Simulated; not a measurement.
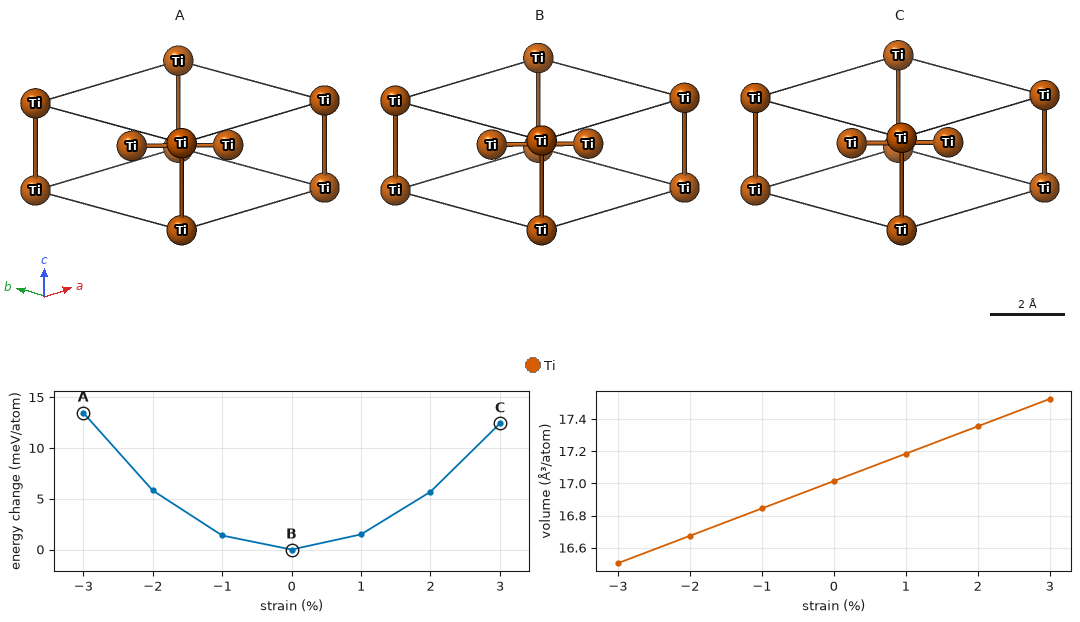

Members of a series of calculations on a crystal of Ti (set up in P6/mmm), marked on the first curve. Style: ball-and-stick. Shown: the cell of the calculation, from a free direction.

Level of theory: DFT r2SCAN, scalar-relativistic, plane waves, PAW. Set-up: plane-wave cutoff 500 eV; k-point mesh 12 × 12 × 18; occupations gaussian; smearing width 0.1 eV; no spin polarisation.

**Which kind of strain is it, and how does the structure respond?**

Strain along c alone, the other axes held, atoms relaxed. A (strain −3.0 %): energy change 13.5 meV/atom, volume 16.50 Å³ per atom. B (strain 0.0 %): energy change 0.0 meV/atom, volume 17.01 Å³ per atom. C (strain 3.0 %): energy change 12.4 meV/atom, volume 17.52 Å³ per atom. The rest compares A with C. The volume changes by +6.2 %, with a = b unchanged at 4.568 Å, c 2.740 → 2.909 Å (+6.2 %). Among the bonded contacts that change: Ti–Ti 2.740 → 2.909 Å.

Cost: 7 of the runs behind this (r2SCAN single point; inputs of 3 atoms) took 19 to 32 s of wall time each (median 24 s), on one thread of Arm Neoverse V1 or Intel Xeon Platinum 8488C (Sapphire Rapids). The hosts were shared, and the program was a development build.
